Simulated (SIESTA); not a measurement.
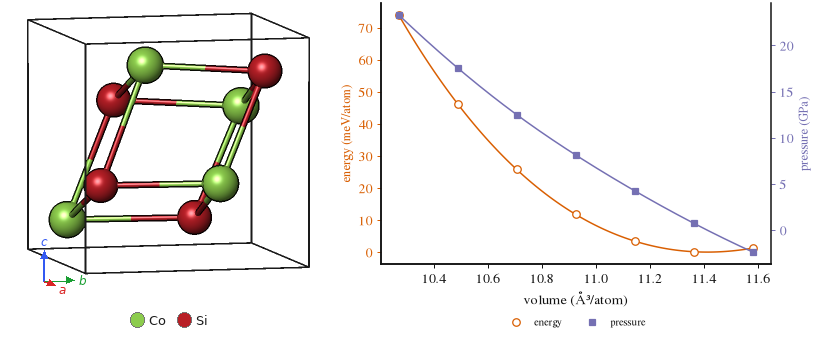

The plot gives the computed energy and pressure against volume for CoSi, space group P2_13 (No. 198). The conventional cell is drawn beside the plot.

Cell as given: a = 4.438 Å, b = 4.438 Å, c = 4.438 Å, α = 90.00°, β = 90.00°, γ = 90.00°; 8 atoms.

Method: DFT in numerical atomic orbitals with pseudopotentials, collinear spins; energies at scaled volumes of the given cell, shape and fractions fixed, counted from the fit's minimum, third-order Birch-Murnaghan fit (SIESTA 5.4.2). Level: PBE, collinear spin.

k mesh 4×4×4; occupations Fermi–Dirac; smearing width 0.05 eV; potentials PseudoDojo 0.4 standard, converted to PSML, two zetas on semicore shells; program settings basis DZ, mesh cutoff 800 Ry.

Tabulate the plotted points.

```
volume (Å³/atom)  energy (meV/atom)  pressure (GPa)
           10.27              73.99           23.31
           10.49              46.19           17.56
           10.71              25.79           12.50
           10.93              11.80            8.13
           11.14               3.42            4.25
           11.36               0.08            0.74
           11.58               1.26           -2.38
```

Keep in mind: basis without polarisation orbitals; mulliken charges of long orbitals; short basis over semicore shells; shape and atomic fractions are frozen while scaling, which makes layered, chain and framework solids too stiff.

The PBE equation of state behind this (8 atoms in its input) took 33 min of wall time on one thread of Intel Xeon Platinum 8259CL (Skylake/Cascade Lake). The host was shared, so the time is rough.
